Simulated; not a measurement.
```xyz
2
Lattice="2.8125 0.0000 0.0000 -1.4062 2.4357 0.0000 0.0000 0.0000 4.8669" Properties=species:S:1:pos:R:3 pbc="T T T"
Al    1.4062    0.8119    3.6501
Al    0.0000    1.6238    1.2167
```

Space group P6₃/mmc; a cell that goes back to a database of computed crystals (as listed there, or changed since), not necessarily the ambient phase.

Computed with DFT r2SCAN, plane waves, PAW.

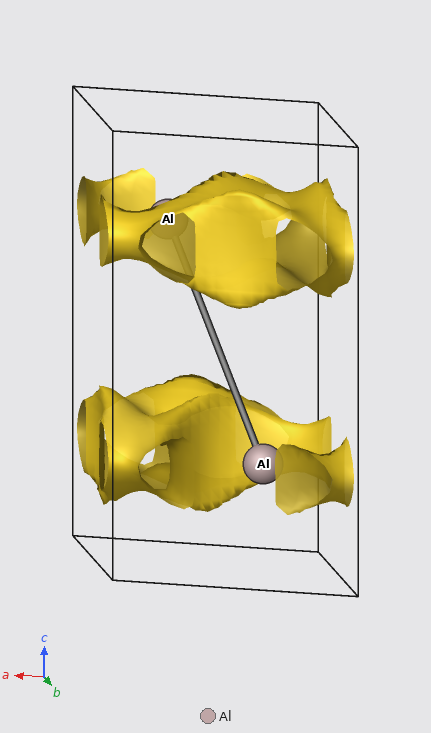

Al. Isosurface of the electron localisation function at 0.6 (yellow), seen at an oblique angle. Only the valence region is drawn (cores and ρ < 0.01 e/Å³ removed). Sticks mark near contacts.

Describe the localisation domains.

Answer. The ELF exceeds this value in sheets that run through the cell in two directions, counted in one cell of 2 atoms. Any copies at cell faces, edges or corners count once. There are no localised bonds or lone pairs at this value. Along the contacts the grid gives the following. Al–Al (2.81 Å): the ELF peaks at about 0.65 between the atoms. Al–Al (2.93 Å): the ELF is about 0.55 at the midpoint.

Does the calculation give a band gap?

Answer. It is metallic or semimetallic at this level of theory: no gap opens.

Timing: the run behind this (2 atoms in its input) took 1.3 s on one thread of Intel Xeon 6975P-C (Granite Rapids). The host was shared, so the time is rough. The program was a development build.
